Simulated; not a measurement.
Geometry relaxation of BP (part 1 of 3)

BP (slab, 16 atoms in the cell), computed with DFT PBEsol, scalar-relativistic, plane waves, PAW, no spin polarisation.

The structure derives from an entry of the Crystallography Open Database. The input holds or restrains some coordinates. It belongs to a series of runs on one base structure; here: upper atoms moved at random (sigma 0.25 Å), then relaxed. Figures and captions count atoms from 1; the log counts them from 0 in places.

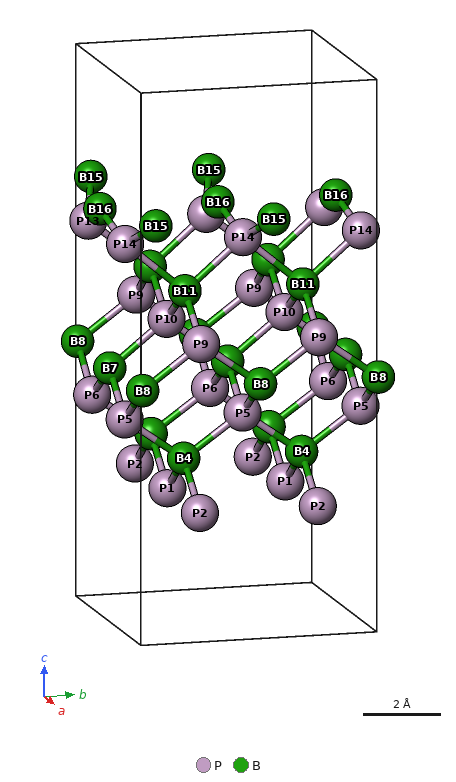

Fig. 1: The input geometry (ball-and-stick view of the 1 × 2 repeat of the cell, with the vacuum cut short, seen slightly off an axis; atoms are numbered from 1 in the order of the input). An atom can appear more than once, as a periodic image. Near neighbours in the periodic cell (some may lie outside the picture): P has 2 B at 1.96 Å; B has 4 P at 1.87 to 2.14 Å; P has 4 B at 1.63 to 2.14 Å; B has 2 P at 1.63 to 1.97 Å.

## Key numbers

```csv
quantity,value
outcome,converged under the restraints of the input
electrons treated,64
free energy,−7138.6723 eV
"work function, top face",5.44 eV
"work function, bottom face",6.24 eV
Fermi energy,0.161 eV
gap on the k-point mesh,none (metallic)
final volume,468.10 Å³
work function (upper face),5.44 eV
"largest force (length of the vector) at the end, held atoms and coordinates included",0.069 eV/Å
hardware,"2 threads of Intel Xeon (Granite Rapids), 192 GiB of memory available, shared host"
wall time,68 s (CPU time 2.2 min)
peak memory,0.88 GiB
```

## Notes

The electronic state found may not be the lowest one. Notes on the run: the exchange-correlation potential is rough where the density is thin.

## Input file
```yaml
crystal:
  lattice:
    - [6.3924896613, 0.0, 0.0]
    - [0.0, 3.1962448307, 0.0]
    - [0.0, 0.0, 22.9103023793]
  atoms:
    - { symbol: P, position: [0.5, 0.5, 0.3273636409] }
    - { symbol: P, position: [0.0, 0.5, 0.3273636409] }
    - { symbol: B, position: [0.25, 0.5, 0.3766883149] }
    - { symbol: B, position: [0.75, 0.5, 0.3766883149] }
    - { symbol: P, position: [0.75, 0.0, 0.4260129889] }
    - { symbol: P, position: [0.25, 0.0, 0.4260129889] }
    - { symbol: B, position: [0.5091287761, 0.0060603623, 0.4720178258] }
    - { symbol: B, position: [-0.0054931638, 0.0171241828, 0.4735219087] }
    - { symbol: P, position: [0.0026189175, 0.5094850405, 0.524428087] }
    - { symbol: P, position: [0.5077930687, 0.4890323233, 0.5254563522] }
    - { symbol: B, position: [0.7580579689, 0.5065330177, 0.5724444576] }
    - { symbol: B, position: [0.2504813776, 0.4916377813, 0.5718208307] }
    - { symbol: P, position: [0.2523864383, -0.0340219877, 0.6294307181] }
    - { symbol: P, position: [0.7414515912, 0.0081617856, 0.6300771042] }
    - { symbol: B, position: [0.0162384516, 0.1172063419, 0.6661608333] }
    - { symbol: B, position: [0.4870084667, -0.0649452437, 0.657184363] }
basis:
  ecutwfc: 420
kpoints:
  mp_grid: { grid: [4, 8, 1] }
hamiltonian:
  xc: pbesol
scf:
  occupations: { method: gaussian, width: 0.05 }
output:
  forces: true
  eigenvalues: true
  write_density: true
  write_potential: true
  elf: true
  volumetric_format: npy
relax:
  adjacent_minimum: "off"
  f_tol: 0.02
  max_steps: 90
  constraints: [{ sites: [0, 1, 2, 3, 4, 5] }]
efield:
  axis: 3
  dipole_correction: true
  ramp_width: 0.04
```

Run as:
```bash
dft run input.yaml --threads 2 --pin off --max-ram 5120MiB --backend cpu --events-out ev --progress --plain --runs-dir out
```

## Log
```
Engine: dft, x86_64-unknown-linux-gnu
Pseudopotentials: kind: paw
Pseudopotential: P, paw, valence charge 5, recommended cutoff 420 eV (normal), P.paw
Pseudopotential: B, paw, valence charge 3, recommended cutoff 420 eV (normal), B.paw
Functional definition: PBEsol
  exchange = pbesol_x
  correlation = pbesol_c
Crystal: 16 atoms, lattice volume = 468.102 Å³
Basis set: ecut = 420 eV, 9147 PW (Γ), exchange–correlation on 90×48×320 points (8 copies of the dense FFT grid, shifted against one another)
Bands: 48, of which v1, the nominal top of the filled ones, is band 32 counted from 1 (31 counted from 0)
Symmetry: 1 space group operations
Space group: P1 (ITA 1), of the structure as read, at distance tolerance 7.8e-5 Å
k-points: 18 of 32 (time reversal used)
Non-local potential: P, projectors of the file, l = 0: 2, l = 1: 2, l = 2: 2
Non-local potential: B, projectors of the file, l = 0: 2, l = 1: 2, l = 2: 1
PAW form: soft (Blöchl's): semilocal exchange-correlation on the pseudo side does not see the compensation charge
PAW frozen core: P, regenerated for the run's functional, and the local potential with it (the file was generated under x = pbe(κ = 0.804, μ = 0.2195149727645171), c = pbe(β = 0.06672455060314922))
PAW frozen core: B, regenerated for the run's functional, and the local potential with it (the file was generated under x = pbe(κ = 0.804, μ = 0.2195149727645171), c = pbe(β = 0.06672455060314922))
PAW one-centre angular grid: P, 110 points (default); XC on 64 Gauss nodes
PAW one-centre angular grid: B, 110 points (default); XC on 64 Gauss nodes
Initial density: superposition of atomic densities (neutral atoms: chi_scale 0, normalization atom), corrected by the library's trained network
Initial wavefunctions: pseudopotential atomic-orbital guess
Functional: x = pbesol(κ = 0.804, μ = 0.12345679012345678), c = pbesol(β = 0.046)
SCF iter   1: F=—  HF=-7137.550509 eV  |F-HF|=—  |Δ(HF+E_count)|=         —  Δρ=5.75e-3  dr2=9.00e-1  ethr=1.77e-3  p=0.104 e·Å  D=4.04e-2 V/Å  ΔV_dip=-0.93 eV  dr2_dipole=3.48e-1  V_vac-E_F(+/−)=5.14/6.06 eV  ⟨swp⟩=9.6  Hψ=5522  notcnv=0  defer=78
efield: sawtooth ramp at fractional position 0.9768 (placed from the atoms, in the widest stretch of the axis that holds none; the zero of the levels goes with the place), width 0.0400; the density the first Hamiltonian is built on has a dipole p = 0.104 e·Å; the dipole correction subtracts the counter field D = 4.04e-2 V/Å, which shifts the + side's vacuum level by -0.93 eV against the − side's; the planar-averaged density in the ramp window peaks in size at 2.5e-5 e/Å³
preconditioner: auto → LDOS  [insulator: Δε(μ)=0.059 eV  Ē_g=9.692 eV  σ=0.050 eV  W_gap=0.60  n_scr=40 (ndim 8)  ℏωp=13.7 eV  f_vac=0.509  D(μ)=4.80/eV (n_scr^D=22)  ε∞_Penn≈3.0  β→1.0]
SCF iter   2: F=—  HF=-7137.492904 eV  |F-HF|=—  |Δ(HF+E_count)|=   5.76e-2  Δρ=3.62e-3  dr2=3.34e-1  ethr=1.41e-3  p=0.142 e·Å  D=5.50e-2 V/Å  ΔV_dip=-1.26 eV  dr2_dipole=1.34e-1  V_vac-E_F(+/−)=5.05/6.31 eV  ⟨swp⟩=3.2  Hψ=1598  notcnv=0  defer=189
SCF iter   3: F=—  HF=-7137.467019 eV  |F-HF|=—  |Δ(HF+E_count)|=   2.59e-2  Δρ=7.22e-4  dr2=6.35e-3  ethr=5.22e-4  p=0.130 e·Å  D=5.03e-2 V/Å  ΔV_dip=-1.15 eV  dr2_dipole=8.53e-4  V_vac-E_F(+/−)=5.10/6.25 eV  ⟨swp⟩=3.1  Hψ=1246  notcnv=0  defer=190
SCF iter   4: F=—  HF=-7137.466177 eV  |F-HF|=—  |Δ(HF+E_count)|=   8.42e-4  Δρ=2.41e-4  dr2=6.80e-4  ethr=9.93e-6  p=0.132 e·Å  D=5.10e-2 V/Å  ΔV_dip=-1.17 eV  dr2_dipole=1.61e-5  V_vac-E_F(+/−)=5.10/6.27 eV  ⟨swp⟩=2.0  Hψ=1466  notcnv=0  defer=190
SCF iter   5: F=—  HF=-7137.466161 eV  |F-HF|=—  |Δ(HF+E_count)|=   1.54e-5  Δρ=8.91e-5  dr2=1.84e-4  ethr=1.06e-6  p=0.133 e·Å  D=5.13e-2 V/Å  ΔV_dip=-1.18 eV  dr2_dipole=5.66e-5  V_vac-E_F(+/−)=5.10/6.28 eV  ⟨swp⟩=2.0  Hψ=1050  notcnv=0  defer=190
SCF iter   6: F=—  HF=-7137.466162 eV  |F-HF|=—  |Δ(HF+E_count)|=   1.80e-7  Δρ=3.89e-5  dr2=4.21e-5  ethr=2.88e-7  p=0.133 e·Å  D=5.13e-2 V/Å  ΔV_dip=-1.18 eV  dr2_dipole=9.82e-6  V_vac-E_F(+/−)=5.11/6.28 eV  ⟨swp⟩=2.3  Hψ=1044  notcnv=0  defer=190
SCF iter   7: F=-7137.466153 eV  HF=-7137.466161 eV  |F-HF|=7.80e-6  |Δ(HF+E_count)|=   6.19e-7  Δρ=1.55e-5  dr2=6.91e-6  ethr=1.56e-8  p=0.133 e·Å  D=5.14e-2 V/Å  ΔV_dip=-1.18 eV  dr2_dipole=2.36e-6  V_vac-E_F(+/−)=5.11/6.28 eV  ⟨swp⟩=27.0  Hψ=10588  notcnv=0
SCF 1 converged in 7 iterations: F = -7137.466153 eV  dr2 = 6.91e-6
  greatest PAW one-centre occupation: 0.809 electrons in one spin orbital (limit 2), on the P atom at site 0 (counted from 0), in its partial waves of l = 0
relax step   1: F+E_penalty+E_count = -7137.46615319 eV  Δ(F+E_penalty+E_count) = +0.000e0 eV  max|allowed force component| = 4.431e0 eV/Å  Δτ_max = 0.0000 Å  (7 SCF iters, dr2 threshold 1.00e-5 eV, accepted)
Initial density: handed on by an earlier stage of this run
Initial wavefunctions: those handed on with the density
iter 1 solved again at ethr=1.11e-3 eV; its pass at ethr=3.10e-3 eV (dr2=7.08e-1 eV) is discarded
SCF iter   1: F=—  HF=-7138.344708 eV  |F-HF|=—  |Δ(HF+E_count)|=         —  Δρ=8.29e-3  dr2=7.20e-1  ethr=1.11e-3  p=0.133 e·Å  D=5.14e-2 V/Å  ΔV_dip=-1.18 eV  dr2_dipole=2.31e-3  V_vac-E_F(+/−)=5.10/6.27 eV  ⟨swp⟩=1.6  Hψ=3467  notcnv=0  defer=153
efield: sawtooth ramp at fractional position 0.9768 (handed on by an earlier solve), width 0.0400; the density the first Hamiltonian is built on has a dipole p = 0.133 e·Å; the dipole correction subtracts the counter field D = 5.14e-2 V/Å, which shifts the + side's vacuum level by -1.18 eV against the − side's; the planar-averaged density in the ramp window peaks in size at 2.6e-7 e/Å³
preconditioner: auto → LDOS  [insulator: Δε(μ)=0.068 eV  Ē_g=9.724 eV  σ=0.050 eV  W_gap=0.59  n_scr=40 (ndim 8)  ℏωp=13.7 eV  f_vac=0.508  D(μ)=5.02/eV (n_scr^D=24)  ε∞_Penn≈3.0  β→1.0]
SCF iter   2: F=—  HF=-7138.260341 eV  |F-HF|=—  |Δ(HF+E_count)|=   8.44e-2  Δρ=3.13e-3  dr2=9.89e-2  ethr=1.11e-3  p=0.122 e·Å  D=4.73e-2 V/Å  ΔV_dip=-1.08 eV  dr2_dipole=1.70e-3  V_vac-E_F(+/−)=5.19/6.28 eV  ⟨swp⟩=2.9  Hψ=1275  notcnv=0  defer=153
SCF iter   3: F=—  HF=-7138.246870 eV  |F-HF|=—  |Δ(HF+E_count)|=   1.35e-2  Δρ=1.17e-3  dr2=2.01e-2  ethr=1.55e-4  p=0.121 e·Å  D=4.68e-2 V/Å  ΔV_dip=-1.07 eV  dr2_dipole=4.64e-4  V_vac-E_F(+/−)=5.19/6.26 eV  ⟨swp⟩=3.0  Hψ=1495  notcnv=0  defer=156
SCF iter   4: F=—  HF=-7138.244000 eV  |F-HF|=—  |Δ(HF+E_count)|=   2.87e-3  Δρ=4.32e-4  dr2=2.82e-3  ethr=3.13e-5  p=0.120 e·Å  D=4.65e-2 V/Å  ΔV_dip=-1.07 eV  dr2_dipole=2.54e-4  V_vac-E_F(+/−)=5.20/6.26 eV  ⟨swp⟩=2.1  Hψ=1262  notcnv=0  defer=156
SCF iter   5: F=—  HF=-7138.243739 eV  |F-HF|=—  |Δ(HF+E_count)|=   2.61e-4  Δρ=1.77e-4  dr2=4.47e-4  ethr=4.41e-6  p=0.120 e·Å  D=4.63e-2 V/Å  ΔV_dip=-1.06 eV  dr2_dipole=9.06e-5  V_vac-E_F(+/−)=5.20/6.26 eV  ⟨swp⟩=2.4  Hψ=1193  notcnv=0  defer=156
SCF iter   6: F=-7138.243637 eV  HF=-7138.243743 eV  |F-HF|=1.06e-4  |Δ(HF+E_count)|=   3.37e-6  Δρ=6.89e-5  dr2=9.84e-5  ethr=1.56e-7  p=0.119 e·Å  D=4.61e-2 V/Å  ΔV_dip=-1.06 eV  dr2_dipole=2.62e-5  V_vac-E_F(+/−)=5.21/6.26 eV  ⟨swp⟩=24.7  Hψ=10940  notcnv=0
SCF iter   7: F=-7138.243724 eV  HF=-7138.243740 eV  |F-HF|=1.51e-5  |Δ(HF+E_count)|=   3.00e-6  Δρ=2.64e-5  dr2=1.48e-5  ethr=1.54e-7  p=0.119 e·Å  D=4.61e-2 V/Å  ΔV_dip=-1.06 eV  dr2_dipole=3.79e-6  V_vac-E_F(+/−)=5.21/6.26 eV  ⟨swp⟩=16.4  Hψ=8601  notcnv=0
SCF 2 converged in 7 iterations: F = -7138.243724 eV  dr2 = 1.48e-5
relax step   2: F+E_penalty+E_count = -7138.24372446 eV  Δ(F+E_penalty+E_count) = -7.776e-1 eV  max|allowed force component| = 2.247e0 eV/Å  Δτ_max = 0.1096 Å  (7 SCF iters, dr2 threshold 1.00e-4 eV, accepted)
iter 1 solved again at ethr=9.03e-4 eV; its pass at ethr=3.10e-3 eV (dr2=5.78e-1 eV) is discarded
SCF iter   1: F=—  HF=-7138.759149 eV  |F-HF|=—  |Δ(HF+E_count)|=         —  Δρ=8.16e-3  dr2=6.07e-1  ethr=9.03e-4  p=0.119 e·Å  D=4.61e-2 V/Å  ΔV_dip=-1.06 eV  dr2_dipole=1.86e-1  V_vac-E_F(+/−)=5.27/6.33 eV  ⟨swp⟩=1.1  Hψ=3969  notcnv=0  defer=124
efield: sawtooth ramp at fractional position 0.9768 (handed on by an earlier solve), width 0.0400; the density the first Hamiltonian is built on has a dipole p = 0.119 e·Å; the dipole correction subtracts the counter field D = 4.61e-2 V/Å, which shifts the + side's vacuum level by -1.06 eV against the − side's; the planar-averaged density in the ramp window peaks in size at 1.7e-7 e/Å³
preconditioner: auto → LDOS  [metal: Δε(μ)=0.010 eV  Ē_g=9.703 eV  σ=0.050 eV  W_gap=0.11  n_scr=40 (ndim 8)  ℏωp=13.7 eV  f_vac=0.505  D(μ)=9.32/eV (n_scr^D=34)  β→1.0]
SCF iter   2: F=—  HF=-7138.716226 eV  |F-HF|=—  |Δ(HF+E_count)|=   4.29e-2  Δρ=5.47e-3  dr2=4.26e-1  ethr=9.03e-4  p=0.099 e·Å  D=3.81e-2 V/Å  ΔV_dip=-0.87 eV  dr2_dipole=2.20e-2  V_vac-E_F(+/−)=5.35/6.23 eV  ⟨swp⟩=2.9  Hψ=1407  notcnv=0  defer=124
SCF iter   3: F=—  HF=-7138.657181 eV  |F-HF|=—  |Δ(HF+E_count)|=   5.90e-2  Δρ=1.61e-3  dr2=3.14e-2  ethr=6.66e-4  p=0.101 e·Å  D=3.90e-2 V/Å  ΔV_dip=-0.89 eV  dr2_dipole=2.33e-3  V_vac-E_F(+/−)=5.36/6.25 eV  ⟨swp⟩=2.0  Hψ=1200  notcnv=0  defer=136
SCF iter   4: F=—  HF=-7138.655146 eV  |F-HF|=—  |Δ(HF+E_count)|=   2.04e-3  Δρ=9.61e-4  dr2=1.55e-2  ethr=4.90e-5  p=0.095 e·Å  D=3.66e-2 V/Å  ΔV_dip=-0.84 eV  dr2_dipole=4.34e-4  V_vac-E_F(+/−)=5.40/6.24 eV  ⟨swp⟩=2.3  Hψ=1466  notcnv=0  defer=158
SCF iter   5: F=—  HF=-7138.653811 eV  |F-HF|=—  |Δ(HF+E_count)|=   1.33e-3  Δρ=4.71e-4  dr2=5.64e-3  ethr=2.42e-5  p=0.092 e·Å  D=3.55e-2 V/Å  ΔV_dip=-0.81 eV  dr2_dipole=1.39e-3  V_vac-E_F(+/−)=5.42/6.24 eV  ⟨swp⟩=2.2  Hψ=1178  notcnv=0  defer=158
SCF iter   6: F=—  HF=-7138.653599 eV  |F-HF|=—  |Δ(HF+E_count)|=   2.12e-4  Δρ=2.55e-4  dr2=1.99e-3  ethr=8.81e-6  p=0.091 e·Å  D=3.51e-2 V/Å  ΔV_dip=-0.80 eV  dr2_dipole=5.53e-4  V_vac-E_F(+/−)=5.43/6.24 eV  ⟨swp⟩=1.0  Hψ=706  notcnv=0  defer=158
SCF iter   7: F=—  HF=-7138.653476 eV  |F-HF|=—  |Δ(HF+E_count)|=   1.23e-4  Δρ=1.21e-4  dr2=3.38e-4  ethr=3.10e-6  p=0.090 e·Å  D=3.49e-2 V/Å  ΔV_dip=-0.80 eV  dr2_dipole=5.14e-5  V_vac-E_F(+/−)=5.44/6.24 eV  ⟨swp⟩=1.6  Hψ=844  notcnv=0  defer=158
SCF iter   8: F=-7138.653371 eV  HF=-7138.653457 eV  |F-HF|=8.61e-5  |Δ(HF+E_count)|=   1.92e-5  Δρ=6.38e-5  dr2=9.62e-5  ethr=1.56e-7  p=0.090 e·Å  D=3.49e-2 V/Å  ΔV_dip=-0.80 eV  dr2_dipole=8.47e-6  V_vac-E_F(+/−)=5.44/6.24 eV  ⟨swp⟩=23.7  Hψ=10673  notcnv=0
SCF 3 converged in 8 iterations: F = -7138.653371 eV  dr2 = 9.62e-5
relax step   3: F+E_penalty+E_count = -7138.65337073 eV  Δ(F+E_penalty+E_count) = -4.096e-1 eV  max|allowed force component| = 4.558e-1 eV/Å  Δτ_max = 0.2000 Å  (8 SCF iters, dr2 threshold 1.00e-4 eV, accepted)
```
